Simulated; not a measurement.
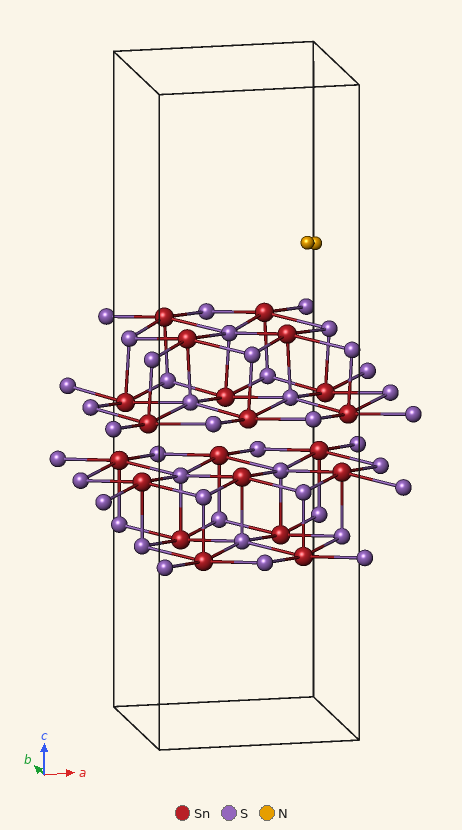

We look at a ball-and-stick model of the crystal from the side at a slight tilt. The lines enclose the simulation cell; boundary atoms appear with their images. A few atoms beyond the faces are included.

Sn8S8N, a = 8.11 Å, b = 8.12 Å, c = 26.55 Å, α = 90.00°, β = 90.00°, γ = 90.00°.

The numbers come from DFT PBE+D3(BJ), scalar-relativistic, plane waves, PAW, using a kinetic-energy cutoff of 420 eV, a 2×2×1 grid in reciprocal space, Gaussian smearing of 0.05 eV, no spin polarisation.

**Is the electronic structure metallic or gapped?**

A semiconductor at this level, with a gap of 0.87 eV on the k-mesh (the true edges may lie between mesh points, so the gap can be somewhat smaller).

The structure was taken from a structure based on an entry of the Crystallography Open Database, from which, or from its relaxed cell, a slab was cut and an adsorbate added. The atoms were relaxed in a fixed cell with the program, DFT PBE+D3(BJ), scalar-relativistic, plane waves, PAW, but for 16 held in place.

Cost: the PBE+D3(BJ) relaxation behind this (34 atoms in its input) took 5.9 min of wall time on 4 threads of Intel Xeon 6975P-C (Granite Rapids), with a peak memory of 6.3 GiB. The host was shared, so the time is rough. The program was a development build.
